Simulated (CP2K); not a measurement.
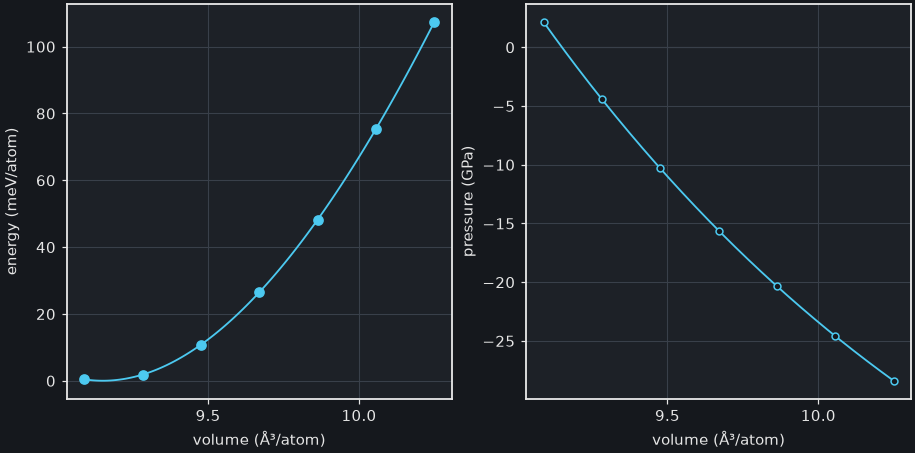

The figure shows the energy and pressure against volume for Cr₂B, space group I4/mcm (No. 140).

Cell as given: a = 4.254 Å, b = 4.254 Å, c = 4.254 Å, α = 104.91°, β = 104.91°, γ = 119.04°; 6 atoms.

Method: DFT in Gaussian orbitals with a plane-wave density, collinear spins; energies at scaled volumes of the given cell, shape and fractions fixed, counted from the fit's minimum, third-order Birch-Murnaghan fit (CP2K 2026.2). Level: PBEsol, collinear spin.

k mesh 8×8×8; occupations Fermi–Dirac; smearing width 0.05 eV; potentials GTH PBE with UZH TZVP basis (short range sets on d metals); density cutoff 6803 eV; program settings ngrids 4, basis sets Cr TZVP-MOLOPT-SR-GTH-q14, basis sets B TZVP-MOLOPT-PBE-GTH-q3, cutoff ry 500 Ry, rel cutoff ry 60 Ry.

The numbers behind the figure:

```csv
volume (Å³/atom),energy (meV/atom),pressure (GPa)
9.09,0,2.16
9.28,2,-4.42
9.48,11,-10.31
9.67,26,-15.60
9.86,48,-20.34
10.06,75,-24.59
10.25,107,-28.39
```

Note: the atomic fractions, and in a volume scan the shape, are frozen while scaling, which makes layered, chain and framework solids too stiff.

Cost: the PBEsol equation of state behind this (6 atoms in its input) needed 28 min on 3 threads of Arm Neoverse V1. The host was shared with other jobs.
